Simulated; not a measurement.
# Run report: VF$_{2}$, single-point calculation

VF$_{2}$ (P4₂/mnm, 6 atoms in the cell), computed with DFT PBE+U, scalar-relativistic, plane waves, PAW, Ueff = 3.25 eV on V d, spin-polarised.

The structure derives from an entry of the Crystallography Open Database. It belongs to a series of runs on one base structure; here: the database's cell and atoms. Figures and captions count atoms from 1; the log counts them from 0 in places.

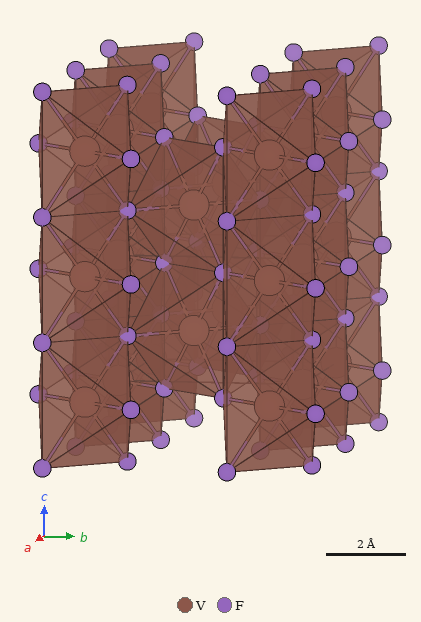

Fig. 1: The structure (polyhedral view of the cell of the calculation, repeated 2 × 1 × 2, seen slightly off an axis; polyhedra are completed across the faces of the cell).

The input:
```yaml
crystal:
  lattice:
    - [4.803, 0.0, 0.0]
    - [0.0, 4.803, 0.0]
    - [0.0, 0.0, 3.235]
  atoms:
    - { symbol: V, position: [0.0, 0.0, 0.0], spin: 2.54 }
    - { symbol: V, position: [0.5, 0.5, 0.5], spin: 2.54 }
    - { symbol: F, position: [0.305, 0.305, 0.0] }
    - { symbol: F, position: [0.195, 0.805, 0.5] }
    - { symbol: F, position: [0.695, 0.695, 0.0] }
    - { symbol: F, position: [0.805, 0.195, 0.5] }
basis:
  ecutwfc: 420
kpoints:
  mp_grid: { grid: [6, 6, 8] }
hamiltonian:
  xc: pbe
  hubbard: { sites: [{ species: V, l: d, u_eff: 3.25 }] }
scf:
  occupations: { method: gaussian, width: 0.02 }
output:
  forces: true
  stress: true
  eigenvalues: true
  populations: true
magnetization:
  spin_polarized: true
```

Launch command:
```bash
dft run input.yaml --threads 1 --pin off --max-ram 2560MiB --backend cpu --events-out ev --progress --plain --runs-dir out
```

What the program printed:
```
V: projections on atomic orbitals take those of the free atom [Ne] 3s2 3p6 3d3 4s2, of charge +0.00 (hamiltonian.pseudopotentials.projection_atoms); the dataset's partial waves leave at most 5.8e-7 of an orbital's norm unspanned inside its sphere
F: projections on atomic orbitals take those of the free atom [He] 2s2 2p5, of charge +0.00 (hamiltonian.pseudopotentials.projection_atoms); the dataset's partial waves leave at most 1.6e-8 of an orbital's norm unspanned inside its sphere
Engine: dft, aarch64-unknown-linux-gnu
Pseudopotentials: kind: paw
Pseudopotential: V, paw, valence charge 13, recommended cutoff 420 eV (normal), V.paw
Pseudopotential: F, paw, valence charge 7, recommended cutoff 420 eV (normal), F.paw
Functional definition: PBE
  parameter kappa = 0.804
  parameter beta = 0.06672455060314922
  exchange = pbe_x(kappa = kappa, mu = beta*pi^2/3)
  correlation = pbe_c(beta = beta)
Crystal: 6 atoms, lattice volume = 74.628 Å³
Basis set: ecut = 420 eV, 1463 PW (Γ), exchange–correlation on 72×72×48 points (8 copies of the dense FFT grid, shifted against one another)
Bands: 36, of which v1, the nominal top of the filled ones, is band 27 counted from 1 (26 counted from 0)
Symmetry: 16 space group operations
Space group: P42/mnm (ITA 136), of the structure as read, at distance tolerance 4.2e-5 Å
Magnetic group: BNS 136.495 (UNI 1155), of the structure as read, at distance tolerance 4.2e-5 Å
k-points: 50 of 288
Non-local potential: V, projectors of the file, l = 0: 3, l = 1: 2, l = 2: 3, l = 3: 1
Non-local potential: F, projectors of the file, l = 0: 2, l = 1: 2, l = 2: 1
PAW form: soft (Blöchl's): semilocal exchange-correlation on the pseudo side does not see the compensation charge
PAW one-centre angular grid: V, 590 points (default); XC on 64 Gauss nodes
PAW one-centre angular grid: F, 110 points (default); XC on 64 Gauss nodes
Initial density: superposition of atomic densities (chi_scale 0.1, normalization cell, long waves kept (reshape's long-wave potential 0.00 eV rms))
Starting moments: Σ|m| = 5.08 μB on 2 of 6 sites
Initial wavefunctions: pseudopotential atomic-orbital guess
Functional: x = pbe(κ = 0.804, μ = 0.2195149727645171), c = pbe(β = 0.06672455060314922)
SCF iter   1: F=—  HF=-9069.796934 eV  |F-HF|=—  |Δ(HF+E_count)|=         —  Δρ=2.22e-1 (↑2.22e-1 ↓1.15e-1)  dr2=8.55e1  dr2_m=2.44e0  M=6.000 μB ∫|m|=7.593 μB  β_m=1.00  ethr=3.10e-3  ⟨swp⟩=5.7  Hψ=12491  notcnv=0
preconditioner: auto → Kerker (q_TF=auto, 2.585 Å⁻¹)  [metal: Δε(μ)=0.015 eV  Ē_g=9.926 eV  σ=0.020 eV  W_gap=0.40  n_scr=18 (ndim 8)  ℏωp=26.5 eV  f_vac=0.010  D(μ)=6.68/eV (n_scr^D=72)]
spin=Collinear: Kerker preconditioning applied to the charge; magnetization (m = ρ↑ − ρ↓) channel mixes plain (no charge-response kernel on spin).
SCF iter   2: F=—  HF=-9058.377008 eV  |F-HF|=—  |Δ(HF+E_count)|=    1.14e1  Δρ=5.08e-2 (↑5.08e-2 ↓4.04e-2)  dr2=4.96e0  dr2_m=3.80e-1  M=6.000 μB ∫|m|=6.523 μB  β_m=0.30  ethr=3.10e-3  ⟨swp⟩=3.9  Hψ=9002  notcnv=0  defer=152
preconditioner: auto → Resta (q_TF=auto, 2.585 Å⁻¹)  ε∞=5.3  [insulator: Δε(μ)=0.138 eV  Ē_g=12.790 eV  σ=0.020 eV  W_gap=1.00  n_scr=18 (ndim 8)  ℏωp=26.5 eV  f_vac=0.004  D(μ)=0.00/eV (n_scr^D=0)  ε∞_Penn≈5.3]
spin=Collinear: Resta preconditioning applied to the charge; magnetization (m = ρ↑ − ρ↓) channel mixes plain (no charge-response kernel on spin).
SCF iter   3: F=—  HF=-9058.849281 eV  |F-HF|=—  |Δ(HF+E_count)|=   4.72e-1  Δρ=3.91e-2 (↑3.91e-2 ↓2.74e-2)  dr2=1.90e0  dr2_m=3.28e-1  M=6.000 μB ∫|m|=6.324 μB  β_m=0.30  ethr=3.10e-3  ⟨swp⟩=2.2  Hψ=5035  notcnv=0  defer=167
SCF iter   4: F=—  HF=-9059.154958 eV  |F-HF|=—  |Δ(HF+E_count)|=   3.06e-1  Δρ=2.89e-2 (↑2.89e-2 ↓1.70e-2)  dr2=1.74e-1  dr2_m=3.10e-1  M=6.000 μB ∫|m|=6.170 μB  β_m=0.30  ethr=3.10e-3  ⟨swp⟩=2.9  Hψ=7935  notcnv=0  defer=166
SCF iter   5: F=—  HF=-9059.674424 eV  |F-HF|=—  |Δ(HF+E_count)|=   5.19e-1  Δρ=1.66e-2 (↑1.66e-2 ↓1.32e-2)  dr2=3.07e-2  dr2_m=1.48e-1  M=6.000 μB ∫|m|=6.139 μB  β_m=1.00  ethr=3.23e-4  ⟨swp⟩=2.4  Hψ=7543  notcnv=0  defer=168
SCF iter   6: F=—  HF=-9059.984103 eV  |F-HF|=—  |Δ(HF+E_count)|=   3.10e-1  Δρ=3.08e-3 (↑3.08e-3 ↓2.39e-3)  dr2=1.06e-2  dr2_m=2.17e-3  M=6.000 μB ∫|m|=6.101 μB  β_m=0.30  ethr=5.69e-5  ⟨swp⟩=3.1  Hψ=7658  notcnv=0  defer=168
SCF iter   7: F=—  HF=-9060.096990 eV  |F-HF|=—  |Δ(HF+E_count)|=   1.13e-1  Δρ=2.28e-3 (↑1.79e-3 ↓2.28e-3)  dr2=3.42e-3  dr2_m=1.41e-3  M=6.000 μB ∫|m|=6.091 μB  β_m=1.00  ethr=1.96e-5  ⟨swp⟩=2.8  Hψ=7422  notcnv=0  defer=168
SCF iter   8: F=—  HF=-9060.151738 eV  |F-HF|=—  |Δ(HF+E_count)|=   5.47e-2  Δρ=8.84e-4 (↑6.82e-4 ↓8.84e-4)  dr2=3.39e-4  dr2_m=1.86e-4  M=6.000 μB ∫|m|=6.077 μB  β_m=0.30  ethr=6.34e-6  ⟨swp⟩=2.6  Hψ=6882  notcnv=0  defer=166
SCF iter   9: F=—  HF=-9060.180256 eV  |F-HF|=—  |Δ(HF+E_count)|=   2.85e-2  Δρ=6.81e-4 (↑6.81e-4 ↓5.39e-4)  dr2=3.62e-5  dr2_m=2.43e-4  M=6.000 μB ∫|m|=6.070 μB  β_m=0.30  ethr=6.28e-7  ⟨swp⟩=2.1  Hψ=6792  notcnv=0  defer=166
Mixer restart at iter 9: flushing history
spin-set hold released at iteration 9 (site moments contracting): the magnetisation degrees of freedom join the quasi-Newton model from the next iteration; the mixer history was flushed
SCF iter  10: F=—  HF=-9060.195129 eV  |F-HF|=—  |Δ(HF+E_count)|=   1.49e-2  Δρ=7.41e-4 (↑7.41e-4 ↓4.69e-4)  dr2=7.04e-5  dr2_m=2.42e-4  M=6.000 μB ∫|m|=6.066 μB  β_m=0.65  ethr=6.70e-8  ⟨swp⟩=2.0  Hψ=6725  notcnv=0  defer=166
SCF iter  11: F=—  HF=-9060.210888 eV  |F-HF|=—  |Δ(HF+E_count)|=   1.58e-2  Δρ=4.20e-4 (↑2.01e-4 ↓4.20e-4)  dr2=4.08e-5  dr2_m=5.19e-5  M=6.000 μB ∫|m|=6.053 μB  β_m=0.74  ethr=6.70e-8  ⟨swp⟩=3.0  Hψ=7662  notcnv=0  defer=166
SCF iter  12: F=—  HF=-9060.210902 eV  |F-HF|=—  |Δ(HF+E_count)|=   1.34e-5  Δρ=2.02e-4 (↑2.02e-4 ↓5.12e-5)  dr2=1.72e-5  dr2_m=1.03e-5  M=6.000 μB ∫|m|=6.052 μB  β_m=0.81  ethr=6.70e-8  ⟨swp⟩=2.0  Hψ=5372  notcnv=0  defer=164
SCF iter  13: F=—  HF=-9060.210902 eV  |F-HF|=—  |Δ(HF+E_count)|=   7.29e-7  Δρ=3.23e-5 (↑2.54e-5 ↓3.23e-5)  dr2=8.69e-7  dr2_m=2.31e-7  M=6.000 μB ∫|m|=6.051 μB  β_m=0.87  ethr=3.18e-8  ⟨swp⟩=2.4  Hψ=5531  notcnv=0  defer=164
SCF iter  14: F=-9060.210902 eV  HF=-9060.210902 eV  |F-HF|=8.35e-9  |Δ(HF+E_count)|=   5.84e-8  Δρ=6.10e-6 (↑2.84e-6 ↓6.10e-6)  dr2=3.47e-8  dr2_m=5.75e-9  M=6.000 μB ∫|m|=6.051 μB  ethr=1.85e-10  ⟨swp⟩=8.0  Hψ=14763  notcnv=0
SCF 1 converged in 14 iterations: F = -9060.210902 eV  dr2 = 3.47e-8
  greatest PAW one-centre occupation: 1.001 electrons in one spin orbital (limit 2), on the V atom at site 1 (counted from 0), in its partial waves of l = 1
```

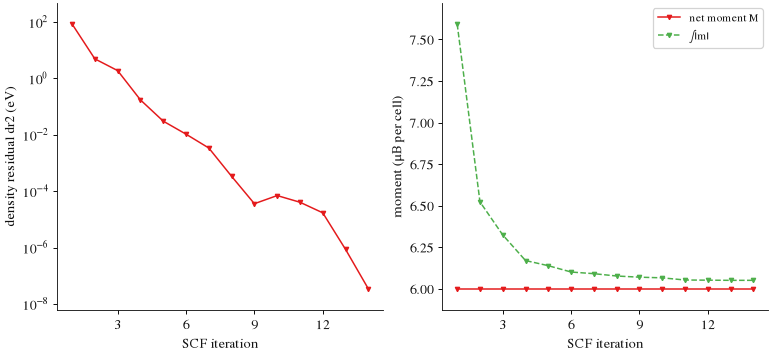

Fig. 2: Convergence of the self-consistent field: density residual dr2 and magnetic moment against the SCF iteration. The residual falls almost steadily, with no more than small rises. The net moment stays at 6.0 μB per cell.

```
SCF converged after 14 iterations
Magnetization: 6.0000 μB (30.0000 up, 24.0000 down)
Absolute magnetization: 6.0501 μB (∫|ρ↑−ρ↓|, with the PAW one-centre terms)
Spin contamination: 0.0072 ħ² per cell (⟨S²⟩ above its minimum at these occupations)
Per-site moments (μB) at R_I (Å): [(2.2614489171286154, 0.8545773475485602), (2.2614489171286176, 0.8545773475485604), (0.022983585588474197, 0.8545773475485602), (0.022983585588473833, 0.8545773475485604), (0.022983585588474315, 0.8545773475485604), (0.022983585588473913, 0.8545773475485604)]
Free energy (F): -9060.210902 eV
Harris-Foulkes:  -9060.210902 eV  (|F-HF|=8.35e-9)
Internal energy: -9060.210902 eV  (E = F + TS)
E sigma→0 (E₀):  -9060.210902 eV
Fermi energy:    9.209381 eV
--- Per-component energies (eV) ---
  E_band       = -603.849773
  E_kinetic    = 1496.893569
  E_local      = -4921.837292  (includes V_loc(G=0)·N_el)
  E_nonlocal   = 219.567463
  E_hartree    = 2009.054183
  E_xc         = -575.574201
  E_vxc        = -733.539903  (∫ρ·V_xc dr)
  E_hubbard    = 1.497103  (on-site DFT+U / exact-exchange correction)
  E_vhub       = -8.313991  (the Hubbard potential's part of the band-sum identity)
  E_paw        = -3038.801278  (= ΣΔE_a)
  E_vpaw       = -674.747021  (= ΣTr[D̂ρ^β])
  E_aug_tail   = 0.008621  (compensation charges beyond the density's cutoff)
  E_ewald      = -4251.019070
  E_smearing   = -0.000000  (= −TS)
  E_closure    = -0.000000  (closes the sum)
  Σ components = -9060.210902   (vs F -9060.210902, Δ=0.00e0)
--- Forces (eV/Å), atoms counted from 1 ---
  atom   1  V      0.00000000    -0.00000000     0.00000000
  atom   2  V      0.00000000     0.00000000     0.00000000
  atom   3  F     -0.00391795    -0.00391795     0.00000000
  atom   4  F      0.00391795    -0.00391795     0.00000000
  atom   5  F      0.00391795     0.00391795     0.00000000
  atom   6  F     -0.00391795     0.00391795     0.00000000
  max |Σ_I F_I| component: 3.47e-18 eV/Å
--- Stress (GPa, compression-positive) ---
        5.961567       0.000000       0.000000
        0.000000       5.961567       0.000000
        0.000000       0.000000       7.437970
  P = ⅓ Tr σ = 6.4537 GPa (64.537 kbar)
--- Band table (eV; the first three rows and the last of 100) ---
  k-point 0 ↑: bands = ["-56.0461", "-56.0424", "-29.9894", "-29.9894", "-29.9794", "-29.9684", "-29.9323", "-29.9323", "-16.8284", "-16.2666", "-16.1370", "-16.1370", "-0.3261", "0.7205", "0.7216", "1.6652", "1.6652", "1.8863", "1.8863", "1.9113", "2.7750", "3.1101", "3.1101", "3.4228", "6.7721", "6.9478", "6.9658", "7.1453", "7.1453", "8.1174", "10.3014", "11.3597", "12.3919", "12.3919", "12.9442", "15.4743"]
  k-point 1 ↑: bands = ["-56.0449", "-56.0414", "-29.9972", "-29.9872", "-29.9845", "-29.9845", "-29.9315", "-29.9315", "-16.7751", "-16.2541", "-16.1441", "-16.1441", "-0.1889", "0.7902", "0.8360", "1.4930", "1.4930", "1.7354", "2.0621", "2.0621", "2.4956", "3.0050", "3.0050", "3.3639", "6.8626", "6.9394", "7.0261", "7.1814", "7.1814", "8.0353", "10.7091", "11.4485", "12.2644", "12.2644", "12.8916", "15.9249"]
  k-point 2 ↑: bands = ["-56.0419", "-56.0391", "-30.0396", "-30.0322", "-29.9726", "-29.9726", "-29.9299", "-29.9299", "-16.6364", "-16.2338", "-16.1620", "-16.1620", "0.1730", "0.9448", "1.1667", "1.3355", "1.3355", "1.3600", "1.8943", "2.2221", "2.2221", "2.7601", "2.7601", "3.1599", "6.9125", "7.0465", "7.1733", "7.2744", "7.2744", "7.8108", "11.6605", "11.6807", "12.0673", "12.0673", "12.8370", "16.9779"]
  k-point 49 ↓: bands = ["-53.3554", "-53.3554", "-27.5462", "-27.5462", "-27.3013", "-27.3013", "-27.2259", "-27.2259", "-16.2159", "-16.2159", "-16.1622", "-16.1622", "0.6388", "0.6388", "1.1565", "1.1565", "1.8610", "1.8610", "2.1774", "2.1774", "2.9971", "2.9971", "3.0912", "3.0912", "13.0371", "13.0371", "13.1755", "13.1755", "13.2518", "13.2518", "13.5324", "13.5324", "13.6679", "13.6679", "16.9624", "16.9624"]
Occupation matrices written to [file]
--- Löwdin populations: 6 sites ---
  site symbol       q [e]    m [muB]
     0      V     11.7810     2.9605
     1      V     11.7810     2.9605
     2      F      7.5744     0.0134
     3      F      7.5744     0.0134
     4      F      7.5744     0.0134
     5      F      7.5744     0.0134
  spilling = 0.002600 (of n_electrons = 54.000000)
```

File populations.tsv:
```
# site	symbol	l	j	q_up	q_dn
# orbitals = lowdin
# n_electrons = 54.000000
# spilling = 0.002600
# projection_atom_V: [Ne] 3s2 3p6 3d3 4s2
# projection_atom_F: [He] 2s2 2p5
0	V	0_3S	-	0.998232	0.998289
0	V	0_4S	-	0.162403	0.142829
0	V	1_3P	-	2.997916	2.997823
0	V	2_3D	-	3.212204	0.271275
1	V	0_3S	-	0.998232	0.998289
1	V	0_4S	-	0.162403	0.142829
1	V	1_3P	-	2.997916	2.997823
1	V	2_3D	-	3.212204	0.271275
2	F	0_2S	-	0.944134	0.945010
2	F	1_2P	-	2.849763	2.835502
3	F	0_2S	-	0.944134	0.945010
3	F	1_2P	-	2.849763	2.835502
4	F	0_2S	-	0.944134	0.945010
4	F	1_2P	-	2.849763	2.835502
5	F	0_2S	-	0.944134	0.945010
5	F	1_2P	-	2.849763	2.835502
```

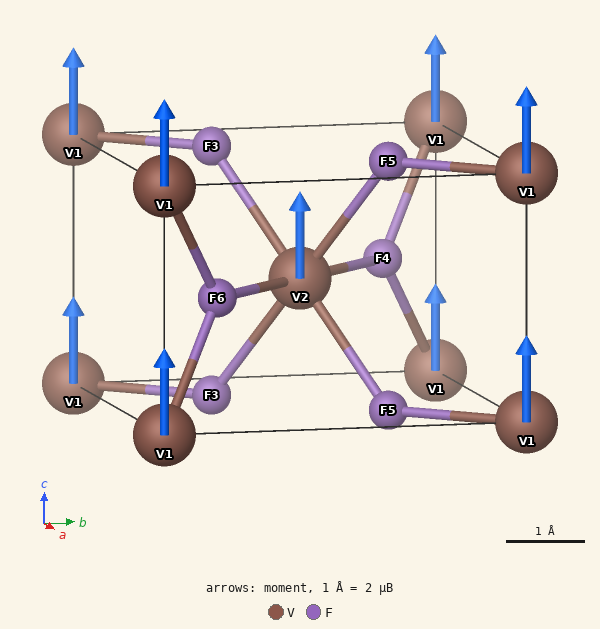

Fig. 3: Magnetic moments of the sites as blue arrows (ball-and-stick view of the cell of the calculation, seen slightly off an axis; atoms are numbered from 1 in the order of the input); small moments hardly show. The run is collinear, so the axis drawn is arbitrary. Site moments: V1, V2 (2.26 μB). They are counted near the atoms and needn't add up to the moment of the cell.

Key numbers:

| quantity | value |
| --- | --- |
| outcome | converged |
| space group (tolerance 0.01 Å) | P4₂/mnm (136) |
| electrons treated | 54 |
| free energy | −9060.2109 eV |
| Fermi energy | 9.209 eV |
| gap on the k-point mesh | 2.18 eV |
| net moment of the cell | 6.00 μB |
| integrated absolute moment | 6.05 μB |
| pressure | 6.45 GPa |
| largest force (length of the vector) | 0.006 eV/Å |
| hardware | 1 thread of Arm Neoverse V2, 24 GiB of memory available, shared host |
| wall time | 32 s |
| peak memory | 0.54 GiB |

Remarks:

The electronic state found may not be the lowest one. The cell is under a pressure of 6.5 GPa at this level, so it is not at its equilibrium volume.
